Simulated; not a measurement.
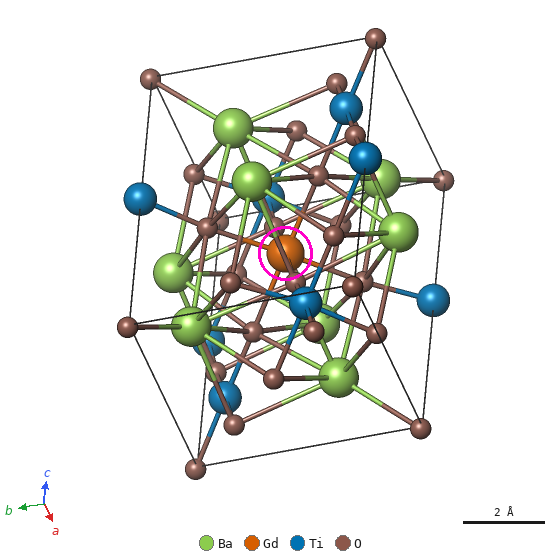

The crystal in a ball-and-stick representation, seen from a general direction. The supercell is outlined; an atom on or near a face, edge or corner is repeated at each equivalent position. The host is BaTiO₃, in a cell of 30 sites, and the cell is neutral. A ring marks the defect's site.

Q: Describe the defect.

A: Gadolinium on a titanium site (a substitutional impurity). It is bonded to six O in an octahedral arrangement at about 2.1 to 2.2 Å.

The atoms were relaxed in the host's cell with DFT PBEsol, scalar-relativistic, plane waves, PAW.

The PBEsol relaxation behind this (30 atoms in its input) took 58 s (wall time) on 8 threads of Intel Xeon Platinum 8581C (Emerald Rapids), with a peak memory of 2 GiB. The machine was shared, and the program was a development build.
